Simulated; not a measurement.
# Al: single-point calculation (part 2 of 2)

Al (defect cell, 63 atoms in the cell); DFT PBE, scalar-relativistic, plane waves, PAW, spin-polarised; cutoff 420 eV, 1×1×1 k-mesh, Gaussian smearing of 0.05 eV, collinear spins. The structure derives from a Materials Project entry.

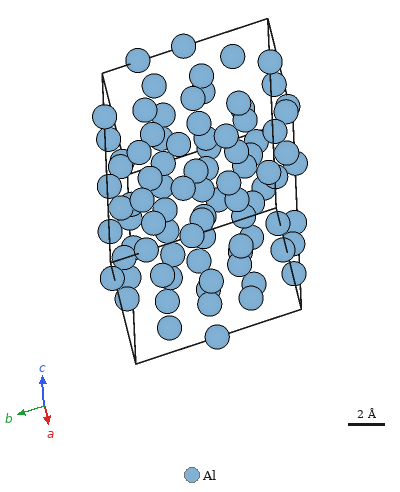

**Figure 1.** The structure as given in the input (spheres-only view of the cell of the calculation, seen at an oblique angle). An atom can appear more than once, as a periodic image.

Output, continued:
```
Per-site moments (μB) at R_I (Å): [(0.0025776107846194867, 1.0818967312078547), (0.010465777681994425, 1.1090037966037707), (0.001204784144989135, 1.0940002880195951), (0.014379240941336595, 1.1201102559464462), (0.0052684149275268755, 1.0951522130488986), (0.014610172872821302, 1.1104315722106342), (0.0003688332412843372, 1.1090037966037707), (0.0032507165177737035, 1.1132594206976725), (0.0008397905283767394, 1.0846314362541798), (0.01903575759076049, 1.0923772800524838), (0.007270146493049299, 1.0936356443981703), (0.011043663335033198, 1.1058208673607186), (0.005391688101818177, 1.1183611533579427), (0.01920914322223782, 1.0776089675358147), (0.0024348440499466426, 1.103996338592804), (0.008176004483746124, 1.0979893728930392), (0.0011932126999594222, 1.0904445297691183), (0.013186777051752358, 1.0908240359950405), (0.0033034924367411713, 1.1381001928460788), (0.003149858230916637, 1.0979893728930392), (0.01769243063222334, 1.1051575019482713), (0.004562480590542746, 1.1167702115278142), (0.019805910050240863, 1.0785599282515097), (0.004650526251142161, 1.0936356443981703), (0.003962107297058264, 1.1254135223978319), (0.001418495249451726, 1.1304861994219801), (0.016976145774884786, 1.1092603244584276), (-7.739992031331796e-6, 1.098938713010158), (0.005087551570296902, 1.1060790111371526), (0.0024832297463936773, 1.0668182015545282), (0.004571099437381585, 1.0833499826425976), (4.856922287427555e-5, 1.1254755761976667), (0.0017951464528289354, 1.095993580344778), (0.003571936080450182, 1.0668182015545282), (-0.0007407678244453785, 1.0827159633895957), (0.0032914239856054583, 1.1180218172920777), (0.0039163679457749866, 1.1208632666920435), (0.0020296181820868646, 1.1073027836437344), (0.0032002540952901035, 1.117604752799713), (0.01384603400226067, 1.0785599282515097), (0.008205275050688361, 1.1164451083355234), (0.006241731690287137, 1.124279746422288), (0.006388369145835593, 1.0905286882511935), (0.001812188571667082, 1.0833499826425976), (0.0022090544258428465, 1.098938713010158), (0.018309178071590156, 1.1022775459259948), (0.004140950953995679, 1.1222386031761578), (0.011931252942256007, 1.0818967312078547), (-0.00033380907431983985, 1.1355296323907862), (0.0020839013994712607, 1.107450244951056), (0.004157538662708552, 1.0991156684859458), (0.0014505807236712548, 1.0951522130488986), (0.0016938211218248509, 1.1104315722106342), (0.00290571691029448, 1.1101941594501827), (0.0038068883614689, 1.1033710637337504), (0.004652546004969839, 1.105520017594529), (0.0077030449285284625, 1.0679377357231115), (0.0005153379004655648, 1.0952925396902682), (0.003290510156731359, 1.1304291828276658), (0.002359044024364916, 1.0946889121143573), (0.0065808319864797, 1.0981155298127423), (0.000666933880536423, 1.0679377357231115), (0.010991059134811037, 1.0940002880195951)]
Free energy (F): -33848.944913 eV
Harris-Foulkes:  -33848.944913 eV  (|F-HF|=8.64e-9)
Internal energy: -33848.930492 eV  (E = F + TS)
E sigma→0 (E₀):  -33848.937703 eV
Entropy (-TS):   -0.014421 eV (-0.229 meV/atom)
Fermi energy:    8.630262 eV
--- Per-component energies (eV) ---
  E_band       = 677.819958
  E_kinetic    = 1470.599268
  E_local      = 559.975287  (includes V_loc(G=0)·N_el)
  E_nonlocal   = 652.348150
  E_hartree    = 31.897488
  E_xc         = -2510.942099
  E_vxc        = -1834.604597  (∫ρ·V_xc dr)
  E_paw        = -29446.753223  (= ΣΔE_a)
  E_vpaw       = -234.293076  (= ΣTr[D̂ρ^β])
  E_aug_tail   = -0.000132  (compensation charges beyond the density's cutoff)
  E_ewald      = -4606.055231
  E_smearing   = -0.014421  (= −TS)
  E_closure    = 0.000000  (closes the sum)
  Σ components = -33848.944913   (vs F -33848.944913, Δ=0.00e0)
--- Forces (eV/Å), atoms counted from 1 ---
  atom   1  Al    -0.00248105     0.01249474     0.00175214
  atom   2  Al    -0.01251698     0.00730996    -0.01138805
  atom   3  Al    -0.00203228     0.00336084     0.03540366
  atom   4  Al    -0.02931105     0.01827617    -0.01493652
  atom   5  Al    -0.00820427     0.01021151     0.00963354
  atom   6  Al     0.00362249    -0.00705475     0.00784883
  atom   7  Al     0.00130168     0.00812798    -0.00659852
  atom   8  Al     0.01575582    -0.01338781    -0.00773213
  atom   9  Al    -0.02181357     0.00609558    -0.01287675
  atom  10  Al    -0.00596362     0.01280482     0.00744034
  atom  11  Al     0.01380316    -0.02563441     0.00264894
  atom  12  Al    -0.01353676    -0.00690456    -0.01187885
  atom  13  Al     0.00071009     0.00139829    -0.00946883
  atom  14  Al     0.01653877    -0.00171907     0.01207054
  atom  15  Al     0.00852799    -0.00368489    -0.02130912
  atom  16  Al    -0.00948423    -0.00028584    -0.00082622
  atom  17  Al     0.00268467     0.00106578    -0.00100894
  atom  18  Al     0.00087056     0.01045220     0.00004161
  atom  19  Al    -0.01035299    -0.03413763    -0.00130285
  atom  20  Al     0.00912752    -0.02331197    -0.01383967
  atom  21  Al     0.02199960    -0.00967913     0.00538188
  atom  22  Al    -0.00788395    -0.00871660     0.00929837
  atom  23  Al    -0.01432149     0.01262694    -0.01414650
  atom  24  Al    -0.00066989    -0.00000983     0.00719733
  atom  25  Al     0.01153485     0.01590699    -0.00229611
  atom  26  Al    -0.00630292     0.01281980     0.02108108
  atom  27  Al     0.00715096    -0.00885507     0.02442238
  atom  28  Al    -0.01093310    -0.00611326     0.01277257
  atom  29  Al    -0.01254905     0.01501934    -0.00247039
  atom  30  Al     0.00090759    -0.00102267    -0.03081036
  atom  31  Al    -0.00372545     0.01575866     0.00770332
  atom  32  Al    -0.02460909     0.02044579     0.00234940
  atom  33  Al    -0.01734776     0.01699892     0.00506749
  atom  34  Al    -0.01570622    -0.02691174     0.01969907
  atom  35  Al     0.00481089    -0.00142881     0.02655077
  atom  36  Al     0.00337885    -0.01167501     0.00805540
  atom  37  Al     0.00869180     0.01042098     0.01021421
  atom  38  Al    -0.00458430    -0.00438622    -0.00192832
  atom  39  Al    -0.00046499     0.00757038    -0.00198720
  atom  40  Al     0.01361830     0.02858739    -0.00178077
  atom  41  Al     0.01042290     0.00110737    -0.00019420
  atom  42  Al     0.02187488    -0.02685662    -0.01182839
  atom  43  Al     0.01568787    -0.00394424    -0.00918691
  atom  44  Al     0.01402139     0.00192595     0.01573040
  atom  45  Al     0.00542685     0.01012097    -0.00282846
  atom  46  Al     0.00239999     0.00496718    -0.02997404
  atom  47  Al    -0.01383473    -0.01180061    -0.01772735
  atom  48  Al     0.01418152    -0.00797438     0.00756626
  atom  49  Al     0.00272514    -0.02429262    -0.01056142
  atom  50  Al     0.00640007    -0.01524954     0.01142774
  atom  51  Al     0.00902930     0.01065563     0.01093975
  atom  52  Al    -0.00013683    -0.00262390    -0.01929552
  atom  53  Al     0.00385576    -0.00764012    -0.00139646
  atom  54  Al     0.00079581    -0.01014497    -0.01709500
  atom  55  Al     0.00102980     0.00081893    -0.01932308
  atom  56  Al     0.00958727     0.00427341     0.01831645
  atom  57  Al    -0.01294269     0.00875785    -0.00829413
  atom  58  Al     0.00631968     0.00505333     0.01334309
  atom  59  Al    -0.00705526     0.01232376     0.00686523
  atom  60  Al    -0.00197347    -0.00143380    -0.01192484
  atom  61  Al     0.00400794    -0.00282476     0.01130428
  atom  62  Al     0.00534231    -0.00965474    -0.00192845
  atom  63  Al    -0.00741130     0.01160936    -0.00198377
  max |Σ_I F_I| component: 7.24e-6 eV/Å
--- Band table (eV) ---
  k-point 0 ↑: bands = ["-3.2292", "-1.7056", "-1.6610", "-1.5560", "-1.5421", "-1.4666", "-1.4272", "-1.4144", "-1.3705", "-1.2675", "-1.2039", "-1.1638", "-1.0670", "0.2720", "0.3150", "0.3722", "0.3998", "0.4277", "0.5232", "1.8264", "1.8369", "1.8617", "1.9331", "1.9544", "1.9712", "2.0035", "2.0260", "2.0548", "2.0762", "2.0863", "2.1058", "2.1184", "2.1668", "2.1990", "2.2360", "2.2570", "2.2801", "2.3416", "2.3774", "2.4460", "2.5240", "2.5903", "2.7024", "3.6276", "3.6653", "3.6954", "3.7444", "3.7954", "3.8630", "3.9440", "4.0218", "4.0497", "4.0939", "4.1143", "4.3398", "5.0204", "5.0572", "5.1380", "5.2516", "5.3004", "5.3539", "5.4139", "5.5372", "5.5468", "5.5751", "5.6196", "5.6471", "5.6728", "5.7140", "5.7713", "5.7937", "5.8450", "5.8897", "5.9487", "5.9784", "6.0211", "6.1271", "6.1779", "6.2421", "7.0139", "7.0466", "7.1097", "7.1243", "7.1363", "7.1601", "7.7949", "7.8565", "8.2937", "8.3336", "8.3845", "8.4014", "8.4557", "8.4659", "8.5078", "8.5874", "8.7144", "8.7484", "8.7734", "8.8402", "8.8724", "8.8771", "8.8977", "8.9219", "8.9589", "8.9798", "9.0129", "9.0344", "9.0776", "9.0850", "9.0914", "9.1572", "9.1818", "9.1916", "9.2121", "9.2696", "9.2951", "9.3584", "9.3707"]
  k-point 0 ↓: bands = ["-3.2132", "-1.6862", "-1.6449", "-1.5388", "-1.5202", "-1.4517", "-1.4157", "-1.3999", "-1.3586", "-1.2500", "-1.1882", "-1.1484", "-1.0552", "0.2854", "0.3260", "0.3919", "0.4156", "0.4413", "0.5429", "1.8432", "1.8545", "1.8814", "1.9504", "1.9700", "1.9855", "2.0190", "2.0442", "2.0709", "2.0913", "2.1028", "2.1242", "2.1327", "2.1802", "2.2140", "2.2479", "2.2716", "2.2927", "2.3573", "2.3928", "2.4586", "2.5394", "2.6086", "2.7140", "3.6377", "3.6774", "3.7088", "3.7596", "3.8249", "3.8765", "3.9557", "4.0476", "4.0628", "4.1063", "4.1272", "4.3520", "5.0341", "5.0685", "5.1610", "5.2671", "5.3245", "5.3705", "5.4278", "5.5527", "5.5609", "5.5892", "5.6371", "5.6642", "5.6877", "5.7294", "5.7877", "5.8112", "5.8612", "5.9043", "5.9615", "5.9911", "6.0320", "6.1447", "6.1931", "6.2592", "7.0267", "7.0688", "7.1223", "7.1391", "7.1565", "7.1753", "7.8098", "7.8691", "8.3075", "8.3427", "8.3939", "8.4137", "8.4705", "8.4762", "8.5207", "8.6751", "8.7288", "8.7586", "8.7921", "8.8516", "8.8871", "8.8929", "8.9109", "8.9381", "8.9711", "8.9953", "9.0264", "9.0515", "9.0936", "9.0994", "9.1057", "9.1680", "9.1940", "9.2078", "9.2264", "9.2849", "9.3049", "9.3686", "9.3817"]
--- Löwdin populations: 63 sites ---
  site symbol       q [e]    m [muB]
     0     Al      2.9435     0.0021
     1     Al      2.9631     0.0199
     2     Al      2.9909     0.0014
     3     Al      2.9557     0.0324
     4     Al      2.9581     0.0097
     5     Al      2.9566     0.0286
     6     Al      2.9499    -0.0001
     7     Al      2.9421     0.0057
     8     Al      2.9094     0.0009
     9     Al      2.9796     0.0412
    10     Al      2.9207     0.0072
    11     Al      2.9935     0.0294
    12     Al      2.9088     0.0088
    13     Al      2.9779     0.0460
    14     Al      2.9269     0.0051
    15     Al      2.8904     0.0161
    16     Al      2.9592    -0.0007
    17     Al      2.9809     0.0259
    18     Al      2.9172     0.0072
    19     Al      2.9868     0.0069
    20     Al      3.0183     0.0425
    21     Al      2.9794     0.0104
    22     Al      2.9763     0.0411
    23     Al      2.9657     0.0079
    24     Al      2.9491     0.0029
    25     Al      2.9512     0.0011
    26     Al      2.9415     0.0324
    27     Al      2.9637     0.0004
    28     Al      2.9354     0.0131
    29     Al      2.9310     0.0037
    30     Al      3.0581     0.0109
    31     Al      2.9434     0.0016
    32     Al      3.0066     0.0050
    33     Al      2.9630     0.0084
    34     Al      2.9791    -0.0021
    35     Al      2.9672     0.0051
    36     Al      2.9002     0.0059
    37     Al      2.9189     0.0042
    38     Al      2.8864     0.0046
    39     Al      2.9546     0.0287
    40     Al      2.9321     0.0159
    41     Al      2.9581     0.0093
    42     Al      2.9614     0.0136
    43     Al      2.9482     0.0105
    44     Al      2.9749     0.0038
    45     Al      2.9517     0.0414
    46     Al      2.9272     0.0033
    47     Al      2.9389     0.0234
    48     Al      2.9149    -0.0032
    49     Al      2.9902     0.0026
    50     Al      2.9411     0.0042
    51     Al      3.0016     0.0030
    52     Al      2.9469     0.0091
    53     Al      3.0037     0.0056
    54     Al      2.9566     0.0120
    55     Al      2.9670     0.0101
    56     Al      3.0083     0.0161
    57     Al      2.9235    -0.0019
    58     Al      2.9326     0.0084
    59     Al      3.0102     0.0029
    60     Al      2.9423     0.0145
    61     Al      2.9238     0.0020
    62     Al      2.9847     0.0249
  spilling = 0.014602 (of n_electrons = 189.000000)
--- Band densities, each state counted as filled ---
  window                                       electrons  max residual (eV)  cut levels
  e_range: [-0.25, 0.25]           12.000000 + 10.000000             2.3e-4           0
  e_range: [-1.2, 0]                10.000000 + 9.000000             4.9e-6           0
  e_range: [0, 1.2]                37.000000 + 38.000000             5.5e-7           0
  e_range: [-0.87, -0.73]            2.000000 + 2.000000             2.3e-6           0
  e_range: [-1.65, -1.42]            6.000000 + 6.000000             2.1e-6           0
  e_range: [1.8, 2.13]               5.000000 + 5.000000             2.8e-7           0
```

Key numbers:

```json
{"quantity": "outcome", "value": "converged"}
{"quantity": "electrons treated", "value": "189"}
{"quantity": "free energy", "value": "−33848.9449 eV"}
{"quantity": "Fermi energy", "value": "8.630 eV"}
{"quantity": "gap on the k-point mesh", "value": "0.09 eV"}
{"quantity": "net moment of the cell", "value": "0.79 μB"}
{"quantity": "integrated absolute moment", "value": "0.98 μB"}
{"quantity": "largest force (length of the vector)", "value": "0.038 eV/Å"}
{"quantity": "hardware", "value": "4 threads of Arm Neoverse N1, 98 GiB of memory available, shared host"}
{"quantity": "wall time", "value": "42 s (CPU time 2.7 min)"}
{"quantity": "peak memory", "value": "1.8 GiB"}
```

Remarks:

Notes on the run: no lower state was ruled out. The mesh needn't hold the band edges, so the true gap of this method can differ. The k-point mesh may be coarse for a cell of this size, so the results may not be converged.
